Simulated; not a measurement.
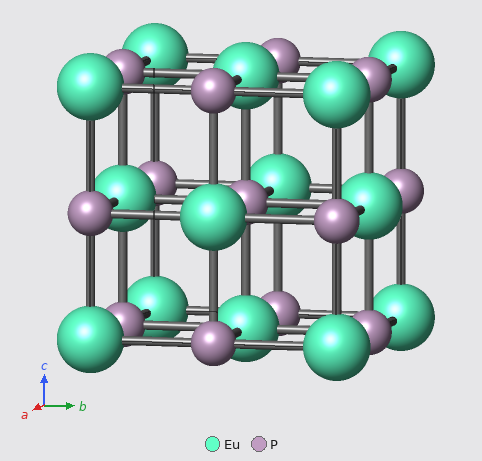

Ball-and-stick representation of a periodic structure, projected slightly off an axis. The conventional unit cell is drawn as a box.

> Count the atoms and give the formula.

EuP. The cell holds 4 Eu, 4 P, counting shared atoms by their share.

> Give the space group.

Fm-3m (No. 225), with Eu on 4a and P on 4b.

> Which known structure type is this?

Rock salt (NaCl type).

> What is the topology of the bonding, in broad terms?

The bonds build a three-dimensional framework.

It goes back to a structure listed in the Materials Project. The cell was then strained or its atoms displaced on purpose. The program was used for an electronic-structure calculation on it.

At this level of theory the cell isn't at rest (compressed, at 14 GPa), so its distances can differ from those at equilibrium, the more so the softer the solid.

The run behind this (2 atoms in its input) took 6 s on one thread of Arm Neoverse V1, with a peak memory of 0.37 GiB. The host was shared, and the program was a development build.
